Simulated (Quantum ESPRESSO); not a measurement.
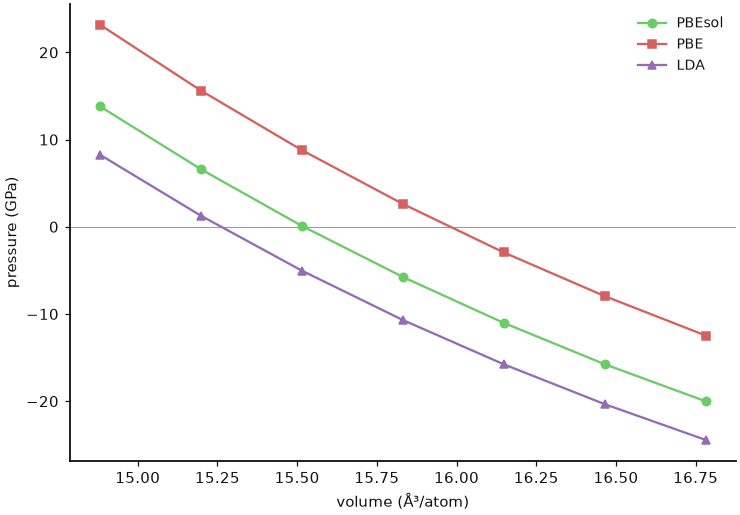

The picture above shows the pressure against volume, with one curve for each functional, for MoW (space group Cmmm).

Computed with Quantum ESPRESSO 7.5: plane-wave DFT, no spin polarisation; energies at scaled volumes of the given cell, shape and fractions fixed, counted from the fit's minimum, third-order Birch-Murnaghan fit. All runs: no spin polarisation.

```
       setting        value
        k mesh      10×10×6
   occupations  Fermi–Dirac
smearing width      0.05 eV
```

Settings that differ: PBEsol: density cutoff 6100 eV, wave cutoff 762 eV, potentials GBRV-1.5-PBEsol; PBE: density cutoff 5990 eV, wave cutoff 816 eV, potentials SSSP-1.3-efficiency-PBE; LDA: density cutoff 6100 eV, wave cutoff 762 eV, potentials GBRV-1.5-LDA.

Tabulate the plotted points.

PBEsol:
```tsv
volume (Å³/atom)	pressure (GPa)
14.88	13.81
15.20	6.60
15.51	0.10
15.83	-5.75
16.15	-11.02
16.46	-15.76
16.78	-20.01
```

PBE:
```tsv
volume (Å³/atom)	pressure (GPa)
14.88	23.17
15.20	15.62
15.51	8.79
15.83	2.62
16.15	-2.94
16.46	-7.95
16.78	-12.47
```

LDA:
```tsv
volume (Å³/atom)	pressure (GPa)
14.88	8.26
15.20	1.27
15.51	-5.03
15.83	-10.69
16.15	-15.77
16.46	-20.34
16.78	-24.44
```

Caveats: shape and atomic fractions are frozen while scaling, which makes layered, chain and framework solids too stiff.

Wall time of the runs with 2 atoms in the input: LDA single point (7 runs), 41 to 52 s each; PBE single point (7 runs), 39 to 47 s each; PBEsol single point (7 runs), 44 to 57 s each; PBE equation of state, 5.2 min; LDA equation of state, 5.3 min; PBEsol equation of state, 6 min. They ran on 2 MPI ranks of Intel Xeon Platinum 8259CL (Skylake/Cascade Lake). Each time covers all that its run computed. The hosts were shared, so the times are rough.
